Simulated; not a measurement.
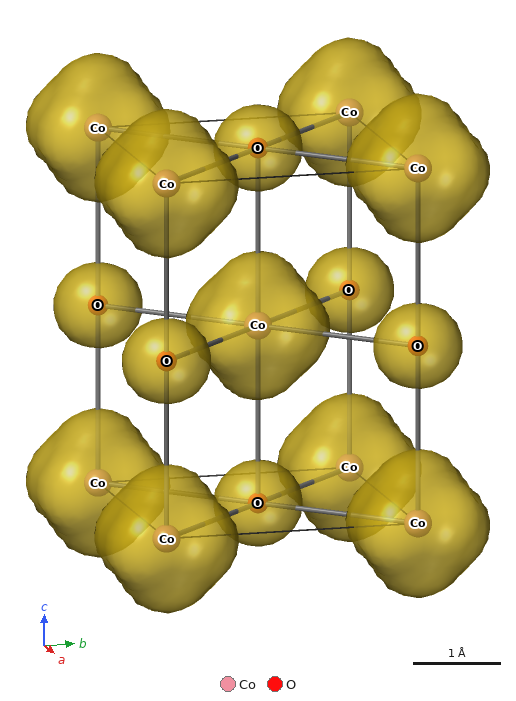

The picture shows: CoO. Isosurface of the spin density (up minus down) at +0.2 e/Å³ (yellow), seen slightly off an axis. Sticks mark near contacts.

Space group I4/mmm; computed pressure about −9 GPa in this cell; spin-polarised.

Method: DFT PBEsol, scalar-relativistic, plane waves, PAW.

The density is the valence pseudo-density of a PAW calculation; it isn't the true density close to the nuclei.

```
CELL_PARAMETERS angstrom
3.01600 0.00000 0.00000
0.00000 3.01600 0.00000
0.00000 0.00000 4.21450
ATOMIC_POSITIONS crystal
Co 0.00000 0.00000 0.00000
Co 0.50000 0.50000 0.50000
O 0.00000 0.00000 0.50000
O 0.50000 0.50000 0.00000
```

Describe the spin distribution.

Answer. The largest spin moments sit on Co: +2.5 μB (×2) in one cell of 4 atoms, with smaller moments on other sites: O (up to +0.34 μB): parallel main moments, as they must be, since the calculation's own cell holds one magnetic site. The cell of the calculation (2 atoms) carries 3.0 μB of net spin moment.

Run time: a run of the PBEsol single point behind this (2 atoms in its input) took 55 s of wall time on one thread of Arm Neoverse V2, with a peak memory of 0.78 GiB. The host was shared, so the time is rough. The program was a development build.
